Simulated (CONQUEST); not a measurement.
**Electronic-structure run, with input and output: BeB₂**

BeB₂ (P1, 6 atoms in the cell), computed with Kohn-Sham DFT of a periodic cell, PBEsol, PseudoDojo NC PBEsol, spin-polarised (CONQUEST 1.3).

The structure derives from a Materials Project entry.

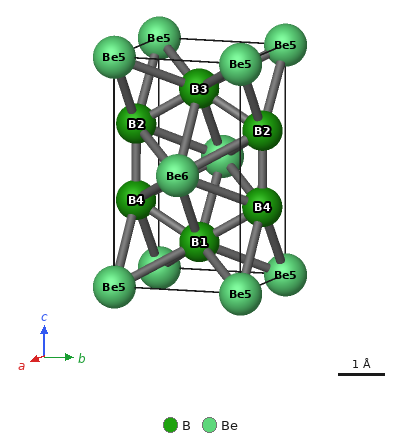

Fig. 1: The input geometry (ball-and-stick view of the cell of the calculation, seen slightly off an axis; atoms are numbered from 1 in the order of the input).

## Input
```
IO.Title BeB2
IO.Coordinates coords.dat
IO.FractionalAtomicCoords T
IO.Iprint 2
IO.Iprint_init 1
General.NumberOfSpecies 3
General.PseudopotentialType hamann
AtomMove.TypeOfRun static
AtomMove.FullStress T
Grid.GridCutoff 60
DM.SolutionMethod diagon
Diag.MPMesh F
Diag.kT 0.00099223
minE.SCTolerance 1e-6
SC.MaxIters 100
Spin.SpinPolarised T
Spin.FixSpin F
SC.LinearMixingFactor 0.3
SC.MaxPulay 8
General.NeutralAtomProjector T
minE.SelfConsistent F
General.LoadRho T
Diag.KspaceLines T
Diag.NumKptLines 12
Diag.NumKpts 10
IO.writeDOS T
%block ChemicalSpeciesLabel
1 10.810 B_1
2 10.810 B_2
3 9.010 Be
%endblock
%block B_1
Atom.SpinNeUp 1.7500
Atom.SpinNeDn 1.2500
%endblock
%block B_2
Atom.SpinNeUp 1.2500
Atom.SpinNeDn 1.7500
%endblock
%block Be
Atom.SpinNeUp 2.0000
Atom.SpinNeDn 2.0000
%endblock
%block Diag.KpointLines
0.000000 0.000000 0.000000
0.500000 0.000000 0.000000
0.500000 0.000000 0.000000
0.500000 0.500000 0.000000
0.500000 0.500000 0.000000
0.000000 0.500000 0.000000
0.000000 0.500000 0.000000
0.000000 0.000000 0.000000
0.000000 0.000000 0.000000
0.000000 0.000000 0.500000
0.000000 0.000000 0.500000
0.500000 0.000000 0.500000
0.500000 0.000000 0.500000
0.500000 0.500000 0.500000
0.500000 0.500000 0.500000
0.000000 0.500000 0.500000
0.000000 0.500000 0.500000
0.000000 0.000000 0.500000
0.000000 0.500000 0.000000
0.000000 0.500000 0.500000
0.500000 0.000000 0.500000
0.500000 0.000000 0.000000
0.500000 0.500000 0.000000
0.500000 0.500000 0.500000
%endblock
```

Launched with:
```bash
Conquest (self-consistent run, then this one in the same folder)
```

## Output
```
Simulation cell dimensions:     5.4374 a0 x     5.5363 a0 x     9.5892 a0

      Atomic coordinates (a0)
         Atom         X         Y         Z  Species
            1    2.7427    2.7675    1.6020        1
            2    2.7427    5.5357    6.3966        2
            3    2.6792    2.7362    7.9971        1
            4    2.6792    5.5044    3.2025        2
            5    5.4343    0.0178    9.5647        3
            6    5.4343    2.7860    4.7701        3
    Using
        This calculation includes non-local pseudopotentials,
         with a maximum core radius of      8.12093677

    Job title: BeB2
    Job to be run: static calculation

    Ground state search:
      Support functions represented with PAO basis
      1:1 PAO to SF mapping
      Spin-polarised electrons; population difference free
      Solving for the K matrix using diagonalisation
      Using Fermi-Dirac smearing

    Integration grid size:     20 x   20 x   36

    Integration grid spacing:  0.272 a0 x 0.277 a0 x 0.266 a0

    Number of species:  3
    --------------------------------------------------------
    |   #  mass (au)  Charge (e)  SF Rad (a0)  NSF  Label  |
    --------------------------------------------------------
    |   1     10.810       3.000        7.197    4  B_1    |
    |   2     10.810       3.000        7.197    4  B_2    |
    |   3      9.010       4.000        8.581    2  Be     |
    --------------------------------------------------------

    LibXC version:  6. 2. 2
    Using the GGA functional Perdew, Burke & Ernzerhof SOL
    Using the GGA functional Perdew, Burke & Ernzerhof SOL

           radial cut-off to be used is taken to be max PAO cut-off radius for this species:    6.814252

           greatest ang. mom. for making density from PAOs:  1

           radial cut-off to be used is taken to be max PAO cut-off radius for this species:    6.814252

           greatest ang. mom. for making density from PAOs:  1

           radial cut-off to be used is taken to be max PAO cut-off radius for this species:    8.120937

           greatest ang. mom. for making density from PAOs:  0
    Minimum blocs/proc is      225. Maximum blocs/proc is      225
    set_atom_dens: In set_atomic_density, electrons (spin=1):      10.000000000000
    set_atom_dens: In set_atomic_density, electrons (spin=2):      10.000000000000
 matrix_size & matrix_size_padH =           20          20

    Screened ion int: energy:     -17.373416791832 Ha

          Harris-Foulkes Energy            :       -39.104068762065154 Ha
          GroundState Energy (E-(1/2)TS)   :       -39.104145733920909 Ha
          Free Energy (E-TS)               :       -39.104222705776671 Ha
          DFT Total Energy                 :       -39.099243971603336 Ha
          Total number of electrons        :        20.000058325151301
          Number of electrons spin up      :        10.000029162575686
          Number of electrons spin down    :        10.000029162575617
          Spin polarisation (NeUP - NeDN)  :         0.000000000000069
      | Number of electrons (u/d)=        10.000029       10.000029
      |* band energy as 2Tr[K.H] =       -24.099946286747311 Ha
      |  screened ion-ion energy =       -17.373416791832053 Ha
      |  Ha correction           =         0.007391740660275 Ha
      |  XC correction           =         2.361902575853938 Ha
      | GS Energy as E-(1/2)TS   =       -39.104145733920909 Ha
      | Free Energy as E-TS      =       -39.104222705776671 Ha
      |* Harris-Foulkes energy   =       -39.104068762065154 Ha
      |* DFT total energy        =       -39.099243971603336 Ha
      |  estimated accuracy      =        -0.004824790461818 Ha
    get_E_and_F: Change in energy during last step of electronic optimisation:  0.00000E+00

    BIBLIOGRAPHY: Please consider citing the following references in the conquest.bib file

    CONQUEST:         Bowler2002pt, Miyazaki2004, Nakata2020
    Basis:            Bowler2019
    DM:               Bowler:2006xr
    Pseudopotentials: Hamann2013, Bowler2019
    XC references from LibXC:
```

## File coords.dat
```
    5.4373751188     0.0000000000     0.0000000000
    0.0000000000     5.5363125767     0.0000000000
    0.0000000000     0.0000000000     9.5891746705
6
  0.5044080000   0.4998890000   0.1670610000 1 T T T
  0.5044080000   0.9998890000   0.6670610000 2 T T T
  0.4927440000   0.4942310000   0.8339670000 1 T T T
  0.4927440000   0.9942310000   0.3339670000 2 T T T
  0.9994410000   0.0032215000   0.9974425000 3 T T T
  0.9994410000   0.5032215000   0.4974425000 3 T T T
```

## Summary

| quantity | value |
| --- | --- |
| outcome | converged |
| space group (tolerance 0.01 Å) | P1 (1) |
| electrons treated | 20 |
| Fermi energy of the self-consistent step | −6.543 eV |
| gap on the band path | 0.00 eV |
| net moment of the cell | 0.00 μB |
| hardware | 1 thread of AMD EPYC (Zen 5), 16 GiB of memory available, shared host |
| wall time | 5.4 s |
| peak memory | 0.14 GiB |

Settings noted for this run: General.NeutralAtomProjector set to T. Points of doubt noted for this run: small atomic basis.
